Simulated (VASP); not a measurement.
TiC

```
Ti C
1.0
     4.33144    2.16572   -2.16572
     0.00000    2.16572    2.16572
     0.00000   -2.16572    2.16572
Ti C
2 2
Direct
  0.99938 0.00000 0.00127
  0.49938 0.50000 0.00127
  0.50357 0.00121 0.50185
  0.00357 0.50121 0.50185
```

Space group Cm (the symbol depends on the tolerance); a structure from a database of computed crystals, not necessarily the ambient phase; changed on purpose from its base cell (atoms moved at random by about 0.02 A).

The calculation used VASP 6.6.1, Kohn-Sham DFT of a periodic cell, PW91, VASP PAW PBE potentials, gw, light.

> Predict the valence pseudo-density and electron localisation function between the atoms.

Ti–C (2.18 Å): the density is about 0.5 e/Å³ at the midpoint; the ELF peaks at about 0.80 in the valence shell of C, 0.7 Å from its nucleus, and is about 0.30 at the midpoint.

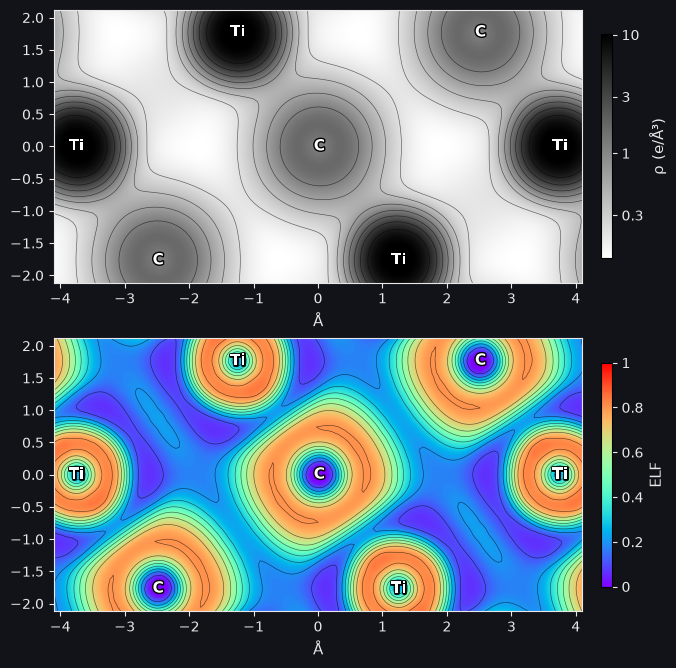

Computed valence pseudo-density and electron localisation function on the (111) plane of the conventional cell, in this order. 

In a PAW calculation such maps are meaningful between the atoms, not at the nuclei.

Cost: the VASP run behind this (2 atoms in its input) took 2.6 min of wall time on one MPI rank of AMD EPYC 9R45 (Zen 5). Command: `mpirun -np 1 vasp_std > vasp.out`. The host was shared, so the time is rough.
